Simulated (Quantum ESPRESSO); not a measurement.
# TiO: relaxation of cell and atoms (part 1 of 2)

- system: TiO (P-6m2, 2 atoms in the cell)
- method: Kohn-Sham DFT of a periodic cell, PBEsol, DFT+U, GBRV 1.5 PBEsol, no spin polarisation (Quantum ESPRESSO 7.5)

The structure derives from an entry of the Crystallography Open Database.

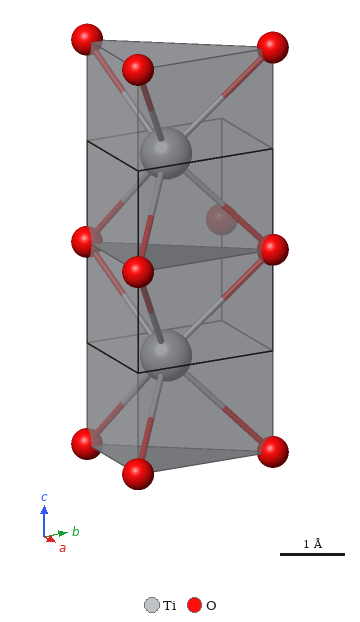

The structure (polyhedral view of the cell of the calculation, seen slightly off an axis; polyhedra are completed across the faces of the cell).

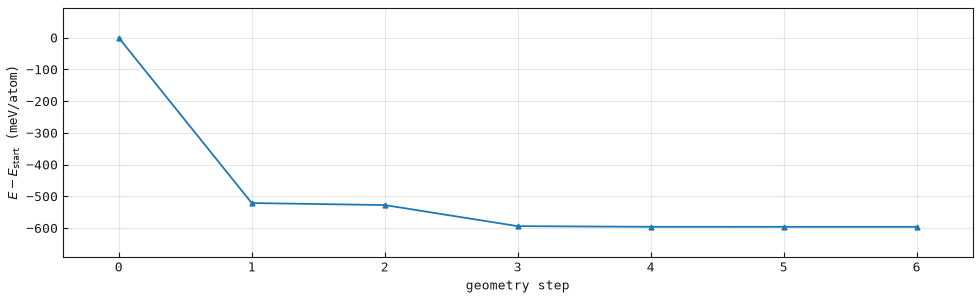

Progress of the relaxation, step by step (steps are counted from 0).

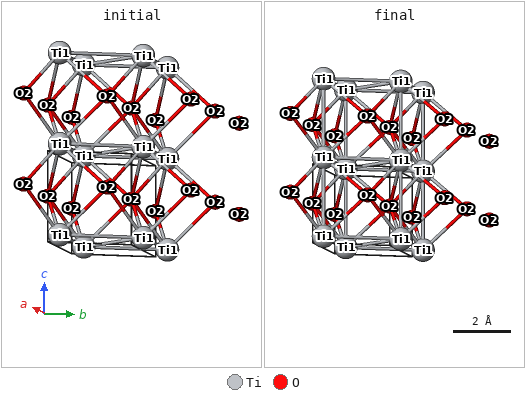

Before (left) and after (right) the relaxation, at one scale (ball-and-stick view of the cell of the calculation, repeated 2 × 2 × 2, seen at an oblique angle). The atoms keep their places relative to the cell (all moves are under 0.005 Å). The volume changes by −26.4 %, with a = b 3.031 → 2.796 Å (−7.7 %), c 3.238 → 2.800 Å (−13.5 %). Among the contacts that change: Ti1–Ti1 3.238 → 2.800 Å, Ti1–O2 2.384 → 2.137 Å. Among the angles that change: Ti1–O2–Ti1 85.5° → 81.9°, Ti1–O2–Ti1 78.9° → 81.7°. The space group stays P-6m2 (No. 187). After 6 geometry steps the energy has fallen by 596 meV per atom. All forces vanish by symmetry, so only the cell relaxes. (Atoms are counted from 1 in the order of the input.)

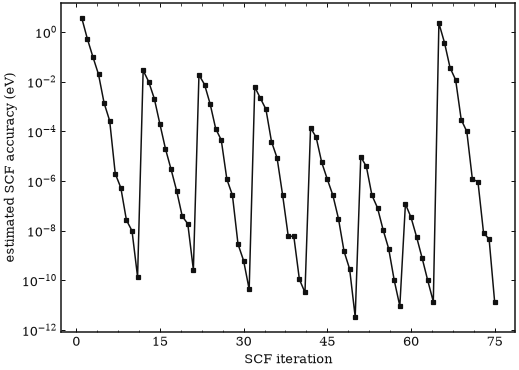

Convergence of the self-consistent field: estimated SCF accuracy against the iteration. The field takes 75 iterations in all.

These pictures come from the run below.

**Input file**
```
&CONTROL
  calculation = 'vc-relax'
  prefix = 'pwscf'
  outdir = './tmp'
  pseudo_dir = './pseudo'
  tprnfor = .true.
  tstress = .true.
  disk_io = 'low'
  nstep = 40
  forc_conv_thr = 0.0004
  etot_conv_thr = 1d-05
/
&SYSTEM
  ibrav = 0
  nat = 2
  ntyp = 2
  ecutwfc = 45
  ecutrho = 360
  nbnd = 18
  occupations = 'smearing'
  smearing = 'fd'
  degauss = 0.00367493
/
&ELECTRONS
  conv_thr = 4d-10
  electron_maxstep = 120
  mixing_beta = 0.3
/
&IONS
  ion_dynamics = 'bfgs'
/
&CELL
  cell_dynamics = 'bfgs'
  press = 0
  press_conv_thr = 0.3
/
ATOMIC_SPECIES
Ti    47.8670 ti_pbesol_v1.4.uspp.F.UPF
O     15.9990 o_pbesol_v1.2.uspp.F.UPF
CELL_PARAMETERS angstrom
   3.0310000000    0.0000000000    0.0000000000
  -1.5155000000    2.6249229989    0.0000000000
   0.0000000000    0.0000000000    3.2377000000
ATOMIC_POSITIONS angstrom
Ti     1.5155000002    0.8749743329    0.0000000000
O      0.0000000000    0.0000000000    1.6188500000
K_POINTS automatic
10 10 8 0 0 0
HUBBARD {ortho-atomic}
U Ti-3d 1.0
```

Launched with:
```bash
OMP_NUM_THREADS=1 mpirun -n 2 pw.x -nk 2 -in pw.in > pw.out
```

**Log**
```
This program is part of the open-source Quantum ESPRESSO suite
     for quantum simulation of materials; please cite
         "P. Giannozzi et al., J. Phys.:Condens. Matter 21 395502 (2009);
         "P. Giannozzi et al., J. Phys.:Condens. Matter 29 465901 (2017);
         "P. Giannozzi et al., J. Chem. Phys. 152 154105 (2020);
          URL
     in publications or presentations arising from this work. More details at

     Message from routine setup:
     using ibrav=0 with symmetry is DISCOURAGED, use correct ibrav instead

     K-points division:     npool     =       2
     Subspace diagonalization in iterative solution of the eigenvalue problem:
     a serial algorithm will be used

     G-vector sticks info
     --------------------
     sticks:   dense  smooth     PW     G-vecs:    dense   smooth      PW
     Sum         817     421    121                20065     7071    1251

     Using Slab Decomposition

     bravais-lattice index     =            0
     lattice parameter (alat)  =       5.7278  a.u.
     unit-cell volume          =     173.8344 (a.u.)^3
     number of atoms/cell      =            2
     number of atomic types    =            2
     number of electrons       =        18.00
     number of Kohn-Sham states=           18
     kinetic-energy cutoff     =      45.0000  Ry
     charge density cutoff     =     360.0000  Ry
     scf convergence threshold =      4.0E-10
     mixing beta               =       0.3000
     number of iterations used =            8  plain     mixing
     energy convergence thresh.=      1.0E-05
     force convergence thresh. =      4.0E-04
     press convergence thresh. =      3.0E-01
     Exchange-correlation= SLA  PW   PSX  PSC
                           (   1   4  10   8   0   0   0)
     nstep                     =           40

     Hubbard projectors: ortho-atomic
     Hubbard parameters of DFT+U (Dudarev formulation) in eV:
     U(Ti-3d) =  1.0000

     Internal variables: lda_plus_u =T, lda_plus_u_kind = 0

     Internal variables: orbital_resolved =F, hub_pot_fix =F, apply_U = F

     celldm(1)=   5.727760  celldm(2)=   0.000000  celldm(3)=   0.000000
     celldm(4)=   0.000000  celldm(5)=   0.000000  celldm(6)=   0.000000

     crystal axes: (cart. coord. in units of alat)
               a(1) = (   1.000000   0.000000   0.000000 )
               a(2) = (  -0.500000   0.866025   0.000000 )
               a(3) = (   0.000000   0.000000   1.068195 )

     reciprocal axes: (cart. coord. in units 2 pi/alat)
               b(1) = (  1.000000  0.577350 -0.000000 )
               b(2) = (  0.000000  1.154701  0.000000 )
               b(3) = (  0.000000 -0.000000  0.936158 )

     PseudoPot. # 1 for Ti read from file:
     ti_pbesol_v1.4.uspp.F.UPF
     Pseudo is Ultrasoft + core correction, Zval = 12.0
     Generated by new atomic code, or converted to UPF format
     Using radial grid of  851 points,  6 beta functions with:
                l(1) =   0
                l(2) =   0
                l(3) =   1
                l(4) =   1
                l(5) =   2
                l(6) =   2
     Q(r) pseudized with  6 coefficients,  rinner =    1.000   1.000   1.000
                                                       1.000   1.000

     PseudoPot. # 2 for O  read from file:
     o_pbesol_v1.2.uspp.F.UPF
     Pseudo is Ultrasoft + core correction, Zval =  6.0
     Generated by new atomic code, or converted to UPF format
     Using radial grid of  737 points,  5 beta functions with:
                l(1) =   0
                l(2) =   0
                l(3) =   1
                l(4) =   1
                l(5) =   2
     Q(r) pseudized with  8 coefficients,  rinner =    0.900   0.900   0.900
                                                       0.900   0.900

     atomic species   valence    mass     pseudopotential
     Ti               12.00    47.86700     Ti( 1.00)
     O                 6.00    15.99900     O ( 1.00)

     12 Sym. Ops. (no inversion) found

   Cartesian axes

     site n.     atom                  positions (alat units)
         1        Ti     tau(   1) = (   0.5000000   0.2886751   0.0000000  )
         2        O      tau(   2) = (   0.0000000   0.0000000   0.5340977  )

     number of k points=    70  Fermi-Dirac smearing, width (Ry)=  0.0037
                       cart. coord. in units 2pi/alat
        k(    1) = (   0.0000000   0.0000000   0.0000000), wk =   0.0025000
        k(    2) = (   0.0000000   0.0000000   0.1170198), wk =   0.0050000
        k(    3) = (   0.0000000   0.0000000   0.2340396), wk =   0.0050000
        k(    4) = (   0.0000000   0.0000000   0.3510594), wk =   0.0050000
        k(    5) = (   0.0000000   0.0000000  -0.4680792), wk =   0.0025000
        k(    6) = (   0.0000000   0.1154701   0.0000000), wk =   0.0150000
        k(    7) = (   0.0000000   0.1154701   0.1170198), wk =   0.0300000
        k(    8) = (   0.0000000   0.1154701   0.2340396), wk =   0.0300000
        k(    9) = (   0.0000000   0.1154701   0.3510594), wk =   0.0300000
        k(   10) = (   0.0000000   0.1154701  -0.4680792), wk =   0.0150000
        k(   11) = (   0.0000000   0.2309401   0.0000000), wk =   0.0150000
        k(   12) = (   0.0000000   0.2309401   0.1170198), wk =   0.0300000
        k(   13) = (   0.0000000   0.2309401   0.2340396), wk =   0.0300000
        k(   14) = (   0.0000000   0.2309401   0.3510594), wk =   0.0300000
        k(   15) = (   0.0000000   0.2309401  -0.4680792), wk =   0.0150000
        k(   16) = (   0.0000000   0.3464102   0.0000000), wk =   0.0150000
        k(   17) = (   0.0000000   0.3464102   0.1170198), wk =   0.0300000
        k(   18) = (   0.0000000   0.3464102   0.2340396), wk =   0.0300000
        k(   19) = (   0.0000000   0.3464102   0.3510594), wk =   0.0300000
        k(   20) = (   0.0000000   0.3464102  -0.4680792), wk =   0.0150000
        k(   21) = (   0.0000000   0.4618802   0.0000000), wk =   0.0150000
        k(   22) = (   0.0000000   0.4618802   0.1170198), wk =   0.0300000
        k(   23) = (   0.0000000   0.4618802   0.2340396), wk =   0.0300000
        k(   24) = (   0.0000000   0.4618802   0.3510594), wk =   0.0300000
        k(   25) = (   0.0000000   0.4618802  -0.4680792), wk =   0.0150000
        k(   26) = (   0.0000000  -0.5773503   0.0000000), wk =   0.0075000
        k(   27) = (   0.0000000  -0.5773503   0.1170198), wk =   0.0150000
        k(   28) = (   0.0000000  -0.5773503   0.2340396), wk =   0.0150000
        k(   29) = (   0.0000000  -0.5773503   0.3510594), wk =   0.0150000
        k(   30) = (   0.0000000  -0.5773503  -0.4680792), wk =   0.0075000
        k(   31) = (   0.1000000   0.1732051   0.0000000), wk =   0.0150000
        k(   32) = (   0.1000000   0.1732051   0.1170198), wk =   0.0300000
        k(   33) = (   0.1000000   0.1732051   0.2340396), wk =   0.0300000
        k(   34) = (   0.1000000   0.1732051   0.3510594), wk =   0.0300000
        k(   35) = (   0.1000000   0.1732051  -0.4680792), wk =   0.0150000
        k(   36) = (   0.1000000   0.2886751   0.0000000), wk =   0.0300000
        k(   37) = (   0.1000000   0.2886751   0.1170198), wk =   0.0600000
        k(   38) = (   0.1000000   0.2886751   0.2340396), wk =   0.0600000
        k(   39) = (   0.1000000   0.2886751   0.3510594), wk =   0.0600000
        k(   40) = (   0.1000000   0.2886751  -0.4680792), wk =   0.0300000
        k(   41) = (   0.1000000   0.4041452   0.0000000), wk =   0.0300000
        k(   42) = (   0.1000000   0.4041452   0.1170198), wk =   0.0600000
        k(   43) = (   0.1000000   0.4041452   0.2340396), wk =   0.0600000
        k(   44) = (   0.1000000   0.4041452   0.3510594), wk =   0.0600000
        k(   45) = (   0.1000000   0.4041452  -0.4680792), wk =   0.0300000
        k(   46) = (   0.1000000   0.5196152   0.0000000), wk =   0.0300000
        k(   47) = (   0.1000000   0.5196152   0.1170198), wk =   0.0600000
        k(   48) = (   0.1000000   0.5196152   0.2340396), wk =   0.0600000
        k(   49) = (   0.1000000   0.5196152   0.3510594), wk =   0.0600000
        k(   50) = (   0.1000000   0.5196152  -0.4680792), wk =   0.0300000
        k(   51) = (   0.2000000   0.3464102   0.0000000), wk =   0.0150000
        k(   52) = (   0.2000000   0.3464102   0.1170198), wk =   0.0300000
        k(   53) = (   0.2000000   0.3464102   0.2340396), wk =   0.0300000
        k(   54) = (   0.2000000   0.3464102   0.3510594), wk =   0.0300000
        k(   55) = (   0.2000000   0.3464102  -0.4680792), wk =   0.0150000
        k(   56) = (   0.2000000   0.4618802   0.0000000), wk =   0.0300000
        k(   57) = (   0.2000000   0.4618802   0.1170198), wk =   0.0600000
        k(   58) = (   0.2000000   0.4618802   0.2340396), wk =   0.0600000
        k(   59) = (   0.2000000   0.4618802   0.3510594), wk =   0.0600000
        k(   60) = (   0.2000000   0.4618802  -0.4680792), wk =   0.0300000
        k(   61) = (   0.2000000   0.5773503   0.0000000), wk =   0.0150000
        k(   62) = (   0.2000000   0.5773503   0.1170198), wk =   0.0300000
        k(   63) = (   0.2000000   0.5773503   0.2340396), wk =   0.0300000
        k(   64) = (   0.2000000   0.5773503   0.3510594), wk =   0.0300000
        k(   65) = (   0.2000000   0.5773503  -0.4680792), wk =   0.0150000
        k(   66) = (   0.3000000   0.5196152   0.0000000), wk =   0.0150000
        k(   67) = (   0.3000000   0.5196152   0.1170198), wk =   0.0300000
        k(   68) = (   0.3000000   0.5196152   0.2340396), wk =   0.0300000
        k(   69) = (   0.3000000   0.5196152   0.3510594), wk =   0.0300000
        k(   70) = (   0.3000000   0.5196152  -0.4680792), wk =   0.0150000

     Dense  grid:    20065 G-vectors     FFT dimensions: (  36,  36,  40)

     Smooth grid:     7071 G-vectors     FFT dimensions: (  25,  25,  27)

     Check: negative core charge=   -0.000013

     Initial potential from superposition of free atoms

     starting charge      17.0000, renormalised to      18.0000

     negative rho (up, down):  7.325E-04 0.000E+00

     STARTING HUBBARD OCCUPATIONS:

     =================== HUBBARD OCCUPATIONS ===================
     ------------------------ ATOM    1 ------------------------
     Tr[ns(  1)] =   1.00000
     eigenvalues:
       0.100  0.100  0.100  0.100  0.100
     eigenvectors (columns):
       1.000  0.000  0.000  0.000  0.000
       0.000  1.000  0.000  0.000  0.000
       0.000  0.000  1.000  0.000  0.000
       0.000  0.000  0.000  1.000  0.000
       0.000  0.000  0.000  0.000  1.000
     occupation matrix ns (before diag.):
       0.100  0.000  0.000  0.000  0.000
       0.000  0.100  0.000  0.000  0.000
       0.000  0.000  0.100  0.000  0.000
       0.000  0.000  0.000  0.100  0.000
       0.000  0.000  0.000  0.000  0.100

     Number of occupied Hubbard levels =    1.0000

     Atomic wfc used for Hubbard projectors are orthogonalized

     Starting wfcs are   14 randomized atomic wfcs +    4 random wfcs

     Self-consistent Calculation

     iteration #  1     ecut=    45.00 Ry     beta= 0.30
     Davidson diagonalization with overlap
     ethr =  1.00E-02,  avg # of iterations =  4.4

     =================== HUBBARD OCCUPATIONS ===================
     ------------------------ ATOM    1 ------------------------
     Tr[ns(  1)] =   1.98244
     eigenvalues:
       0.092  0.092  0.254  0.277  0.277
     eigenvectors (columns):
       0.000  0.000 -1.000  0.000 -0.000
       0.292 -0.956  0.000  0.000  0.000
       0.956  0.292  0.000  0.000 -0.000
       0.000  0.000 -0.000  0.629  0.777
       0.000  0.000 -0.000 -0.777  0.629
     occupation matrix ns (before diag.):
       0.254 -0.000 -0.000 -0.000 -0.000
      -0.000  0.092 -0.000  0.000  0.000
      -0.000 -0.000  0.092 -0.000 -0.000
      -0.000  0.000 -0.000  0.277  0.000
      -0.000  0.000 -0.000  0.000  0.277

     Number of occupied Hubbard levels =    1.9824

     negative rho (up, down):  7.246E-04 0.000E+00

     total energy              =    -151.43100737 Ry
     estimated scf accuracy    <       0.27353311 Ry

     iteration #  2     ecut=    45.00 Ry     beta= 0.30
     Davidson diagonalization with overlap
     ethr =  1.52E-03,  avg # of iterations =  1.9

     negative rho (up, down):  6.692E-04 0.000E+00

     total energy              =    -151.45116938 Ry
     estimated scf accuracy    <       0.03979059 Ry

     iteration #  3     ecut=    45.00 Ry     beta= 0.30
     Davidson diagonalization with overlap
     ethr =  2.21E-04,  avg # of iterations =  2.2

     negative rho (up, down):  6.306E-04 0.000E+00

     total energy              =    -151.45635687 Ry
     estimated scf accuracy    <       0.00765995 Ry

     iteration #  4     ecut=    45.00 Ry     beta= 0.30
     Davidson diagonalization with overlap
     ethr =  4.26E-05,  avg # of iterations =  1.9

     negative rho (up, down):  5.463E-04 0.000E+00

     total energy              =    -151.45768089 Ry
     estimated scf accuracy    <       0.00147699 Ry

     iteration #  5     ecut=    45.00 Ry     beta= 0.30
     Davidson diagonalization with overlap
     ethr =  8.21E-06,  avg # of iterations =  1.3

     negative rho (up, down):  5.277E-04 0.000E+00

     total energy              =    -151.45775492 Ry
     estimated scf accuracy    <       0.00009971 Ry

     iteration #  6     ecut=    45.00 Ry     beta= 0.30
     Davidson diagonalization with overlap
     ethr =  5.54E-07,  avg # of iterations =  2.1

     negative rho (up, down):  5.291E-04 0.000E+00

     total energy              =    -151.45776112 Ry
     estimated scf accuracy    <       0.00001976 Ry

     iteration #  7     ecut=    45.00 Ry     beta= 0.30
     Davidson diagonalization with overlap
     ethr =  1.10E-07,  avg # of iterations =  1.5

     negative rho (up, down):  5.291E-04 0.000E+00

     total energy              =    -151.45776406 Ry
     estimated scf accuracy    <       0.00000015 Ry

     iteration #  8     ecut=    45.00 Ry     beta= 0.30
     Davidson diagonalization with overlap
     ethr =  8.32E-10,  avg # of iterations =  2.0

     negative rho (up, down):  5.293E-04 0.000E+00

     total energy              =    -151.45776419 Ry
     estimated scf accuracy    <       0.00000004 Ry

     iteration #  9     ecut=    45.00 Ry     beta= 0.30
     Davidson diagonalization with overlap
     ethr =  2.03E-10,  avg # of iterations =  1.0

     negative rho (up, down):  5.293E-04 0.000E+00

     total energy              =    -151.45776423 Ry
     estimated scf accuracy    <          2.0E-09 Ry

     iteration # 10     ecut=    45.00 Ry     beta= 0.30
     Davidson diagonalization with overlap
     ethr =  1.13E-11,  avg # of iterations =  2.0

     negative rho (up, down):  5.293E-04 0.000E+00

     total energy              =    -151.45776426 Ry
     estimated scf accuracy    <          7.5E-10 Ry

[... 55 further cycles ...]
     iteration #  2     ecut=    45.00 Ry     beta= 0.30
     Davidson diagonalization with overlap
     ethr =  9.33E-04,  avg # of iterations =  1.5

     negative rho (up, down):  1.270E-03 0.000E+00

     total energy              =    -151.54108198 Ry
     estimated scf accuracy    <       0.02827235 Ry

     iteration #  3     ecut=    45.00 Ry     beta= 0.30
     Davidson diagonalization with overlap
     ethr =  1.57E-04,  avg # of iterations =  2.0

     negative rho (up, down):  1.146E-03 0.000E+00

     total energy              =    -151.54452959 Ry
     estimated scf accuracy    <       0.00271369 Ry

     iteration #  4     ecut=    45.00 Ry     beta= 0.30
     Davidson diagonalization with overlap
     ethr =  1.51E-05,  avg # of iterations =  1.5

     negative rho (up, down):  9.166E-04 0.000E+00

     total energy              =    -151.54481479 Ry
     estimated scf accuracy    <       0.00086886 Ry

     iteration #  5     ecut=    45.00 Ry     beta= 0.30
     Davidson diagonalization with overlap
     ethr =  4.83E-06,  avg # of iterations =  1.0

     negative rho (up, down):  9.069E-04 0.000E+00

     total energy              =    -151.54483757 Ry
     estimated scf accuracy    <       0.00002231 Ry

     iteration #  6     ecut=    45.00 Ry     beta= 0.30
     Davidson diagonalization with overlap
     ethr =  1.24E-07,  avg # of iterations =  2.0

     negative rho (up, down):  9.041E-04 0.000E+00

     total energy              =    -151.54484114 Ry
     estimated scf accuracy    <       0.00000732 Ry

     iteration #  7     ecut=    45.00 Ry     beta= 0.30
     Davidson diagonalization with overlap
     ethr =  4.07E-08,  avg # of iterations =  1.9

     negative rho (up, down):  9.038E-04 0.000E+00

     total energy              =    -151.54484262 Ry
     estimated scf accuracy    <       0.00000009 Ry

     iteration #  8     ecut=    45.00 Ry     beta= 0.30
     Davidson diagonalization with overlap
     ethr =  5.02E-10,  avg # of iterations =  2.0

     negative rho (up, down):  9.035E-04 0.000E+00
```

The PBEsol+U cell relaxation behind this (2 atoms in its input) needed 2.7 min (wall time) on 2 MPI ranks of Intel Xeon at 2.5 GHz (Skylake/Cascade Lake). The host was shared with other jobs.
